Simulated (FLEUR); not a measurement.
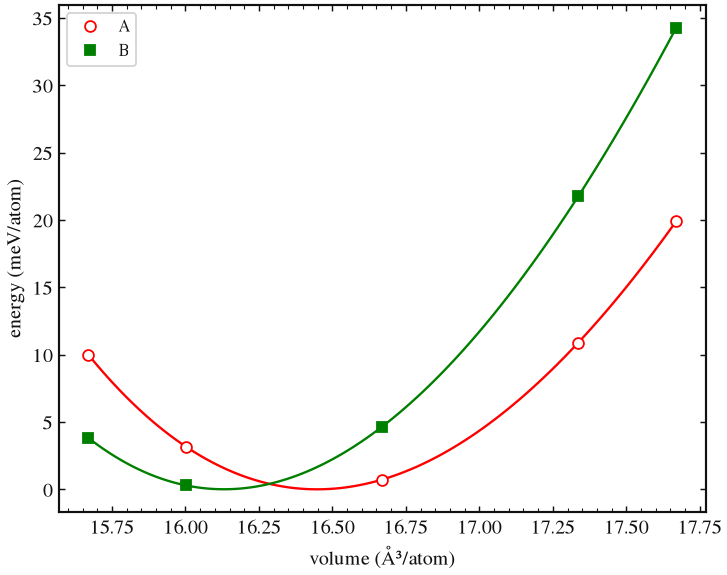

Plotted: energy against volume, with one curve for each functional, for Al (space group P6_3/mmc). The labels are replaced by letters. In alphabetical order the cases are: SCAN; r2SCAN.

Method: all-electron LAPW DFT, no spin polarisation; energies at scaled volumes of the given cell, shape and fractions fixed, counted from the fit's minimum, third-order Birch-Murnaghan fit (FLEUR MaX-R8.1 (later development tree)). All runs: no spin polarisation.

```tsv
setting	value
k mesh	11×11×6
occupations	Fermi–Dirac
smearing width	0.05 eV
potentials	all electron
```

Which letter stands for which functional?

Answer. A: SCAN; B: r2SCAN.

Keep in mind: the atomic fractions, and in a volume scan the shape, are frozen while scaling, which makes layered, chain and framework solids too stiff.
